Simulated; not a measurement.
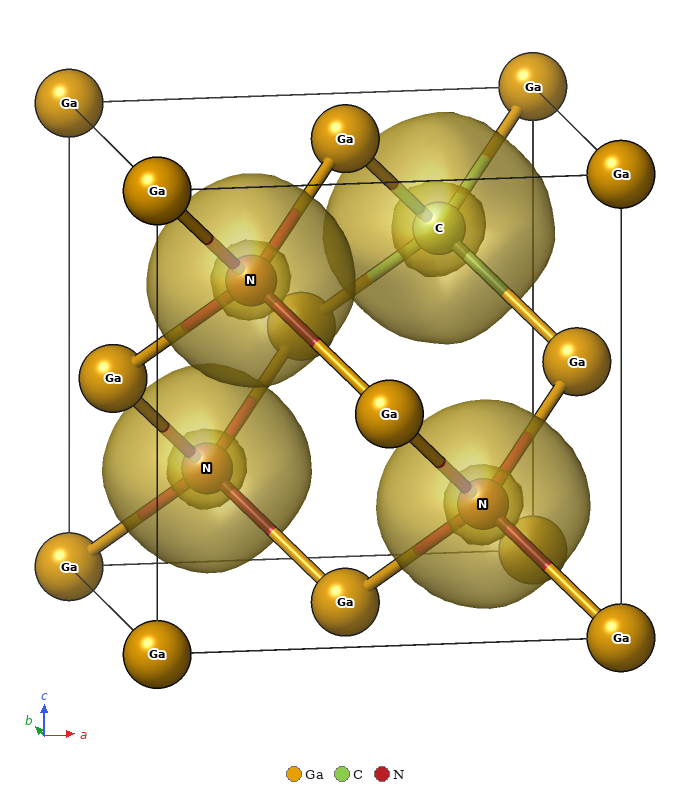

The picture shows: Ga4CN3 (distorted or defective cell). Isosurface of the ELF at 0.6 (yellow), seen slightly off an axis. Core shells and regions of very low density are left out. Sticks mark near contacts.

Spin-polarised.

The calculation used DFT PBE, scalar-relativistic, plane waves, PAW.

In a PAW calculation such maps are meaningful between the atoms, not at the nuclei.

```
Ga C N
1.0
     0.00000    4.54848    0.00000
     0.00000    0.00000   -4.54848
    -4.54848    0.00000    0.00000
Ga C N
4 1 3
Direct
  0.50039 0.99961 0.50039
  0.99961 0.99961 0.99961
  0.50039 0.50039 0.99961
  0.99961 0.50039 0.50039
  0.75000 0.75000 0.75000
  0.25000 0.75000 0.25000
  0.75000 0.25000 0.25000
  0.25000 0.25000 0.75000
```

> Describe the localisation domains.

The ELF exceeds this value in one region on C in which the atom's valence shell and bonds are merged and three regions wrapped around N (the valence shell of each), counted in one cell of 8 atoms. Regions shared between cells count once. Along the contacts the grid gives the following. Ga–C (1.97 Å): the ELF peaks at about 0.85 in the valence shell of C, 0.7 Å from its nucleus, and is about 0.55 at the midpoint. Ga–N (1.97 Å): the ELF peaks at about 0.85 in the valence shell of N, 0.7 Å from its nucleus, and is about 0.45 at the midpoint.

> Does the calculation make it a metal, or give it a gap?

It has no gap at the Fermi level in this calculation.

The PBE relaxation behind this (8 atoms in its input) needed 2.8 s of wall time on 4 threads of Arm Neoverse V2, with a peak memory of 0.38 GiB. Command: `dft run input.yaml --threads 4 --pin off --max-ram 8192MiB --backend cpu --events-out ev --progress --plain --runs-dir out`. The host was shared, so the time is rough. The program was a development build.
